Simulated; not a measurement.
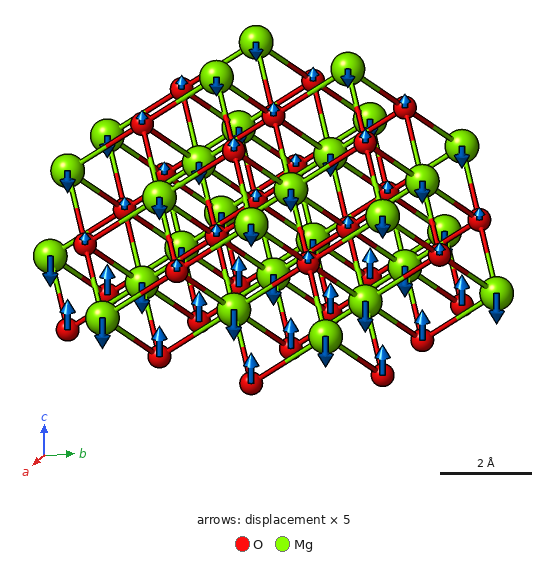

A relaxation of a slab of composition MgO (cut from the Fm-3m phase). The starting structure is drawn; blue arrows show the displacements, 5 times their true length.

Style: ball-and-stick. Shown: the atoms within 5.8 Å of the atom that moves most (axes of the 3 × 2 repeat of the cell, outlined in the plane, without the vacuum), slightly off an axis.

Case: (1 1 1) slab, atoms relaxed. The slab is the (1 1 1) face of MgO.

These are results of DFT r2SCAN, scalar-relativistic, plane waves, PAW, not measurements. (plane-wave cutoff 500 eV; k-point mesh 9 × 9 × 1; occupations gaussian; smearing width 0.05 eV; no spin polarisation; dipole correction; atoms relaxed in a fixed cell; force threshold 0.02 eV/Å; at most 60 steps)

Q: Describe the change and its energy.

A: After 6 geometry steps the energy has fallen by 0.389 eV per cell of the calculation. Largest force component: 1.4 eV/Å at the start, 0.013 eV/Å at the end. The largest moves relative to the structure's centre, 0.15 Å, are those of O and Mg atoms. Largest moves by element: Mg 0.15 Å, O 0.14 Å. The cell stays as it was. Near-neighbour distances that change, for instance: Mg–O 2.102 → 1.950 Å, Mg–O 2.102 → 2.227 Å, Mg–O 2.102 → 2.206 Å, Mg–O 2.102 → 2.011 Å. Among the angles between lasting bonds that change: O–Mg–O 180.0° → 168.7°, Mg–O–Mg 90.0° → 99.4°, O–Mg–O 90.0° → 99.4°. The run may lie on a higher electronic state than the lowest, so the end point isn't shown to be the ground-state structure. The run took about 8 core-minutes on a shared host.
